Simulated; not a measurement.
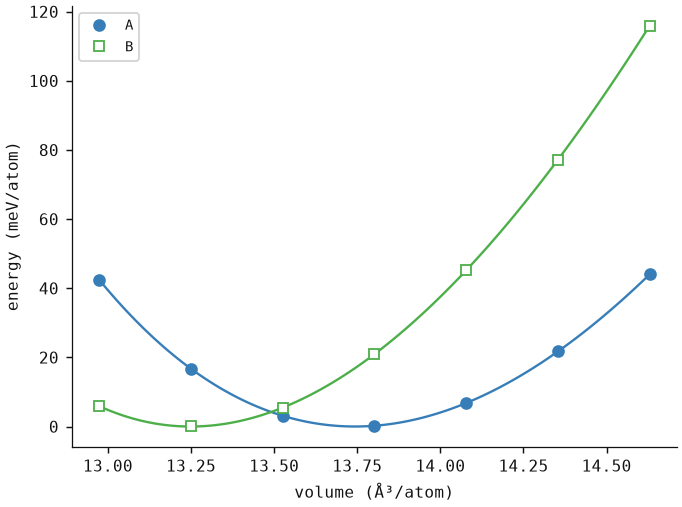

The figure shows the energy against volume, with one curve for each functional, for Rh (space group P6_3/mmc). The labels are replaced by letters. In alphabetical order the cases are: LDA; r2SCAN.

Computed with an electronic-structure code: plane-wave DFT, no spin polarisation; energies at scaled volumes of the given cell, shape and fractions fixed, counted from the fit's minimum, third-order Birch-Murnaghan fit. All runs: no spin polarisation.

```csv
setting,value
k mesh,11×11×3
occupations,Fermi–Dirac
smearing width,0.05 eV
potentials,built-in PAW
```

Question: Which letter stands for which functional?

Answer: A: r2SCAN; B: LDA.

Caveats: the atomic fractions, and in a volume scan the shape, are frozen while scaling, which makes layered, chain and framework solids too stiff.

Run times: 16 timed runs behind this (inputs of 4 atoms) took 1.1 to 22 s of wall time each (median 3 s), on 2 threads of Intel Xeon Platinum 8488C (Sapphire Rapids). The hosts were shared, and the program was a development build.
